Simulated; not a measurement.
System: Ni$_{3}$S$_{4}$.

Ni$_{3}$S$_{4}$, 56 atoms, a = 9.46 Å, b = 9.46 Å, c = 9.46 Å, α = 90.00°, β = 90.00°, γ = 90.00°.

Space group Fd-3m; not relaxed (largest force 0.4 eV/Å); computed without spin polarisation.

Computed with DFT, PBE, PAW, plane waves, scalar-relativistic.

### What can the converged valence pseudo-density and electron localisation function tell about the bonding?

Ni–S (2.27 Å): ρ at the midpoint is about 0.59 e/Å³; the ELF peaks at about 0.90 in the valence shell of S, 0.8 Å from its nucleus, and is about 0.55 at the midpoint.

### Does the calculation give a band gap?

It has no gap at the Fermi level in this calculation; for some compounds with open d or f shells that is a failure of the functional, or of the magnetic order tried, and not a property.

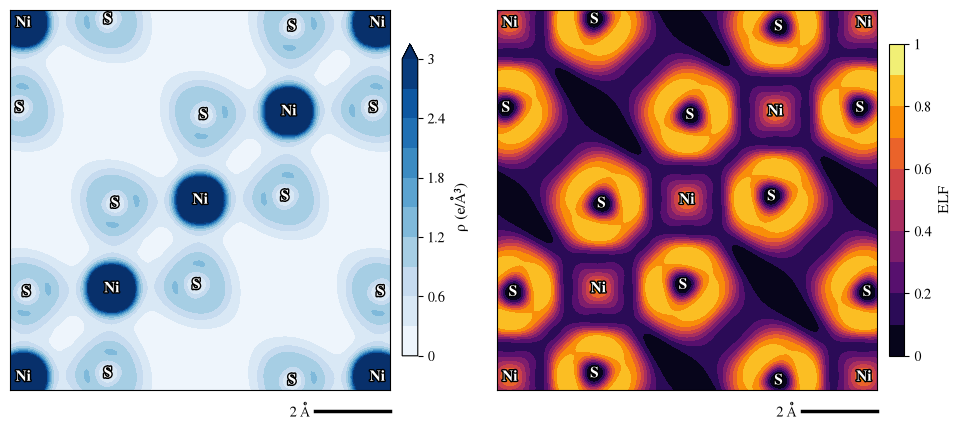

Computed valence pseudo-density and electron localisation function on the (100) plane of the conventional cell, in this order. 

In a PAW calculation such maps are meaningful between the atoms, not at the nuclei.

The run behind this (14 atoms in its input) took 4.3 s of wall time on 2 threads of Arm Neoverse V1, with a peak memory of 0.58 GiB. The command was `dft run input.yaml --threads 2 --pin off --max-ram 5120MiB --backend cpu --events-out ev --progress --plain --runs-dir out`. The host was shared, and the program was a development build.
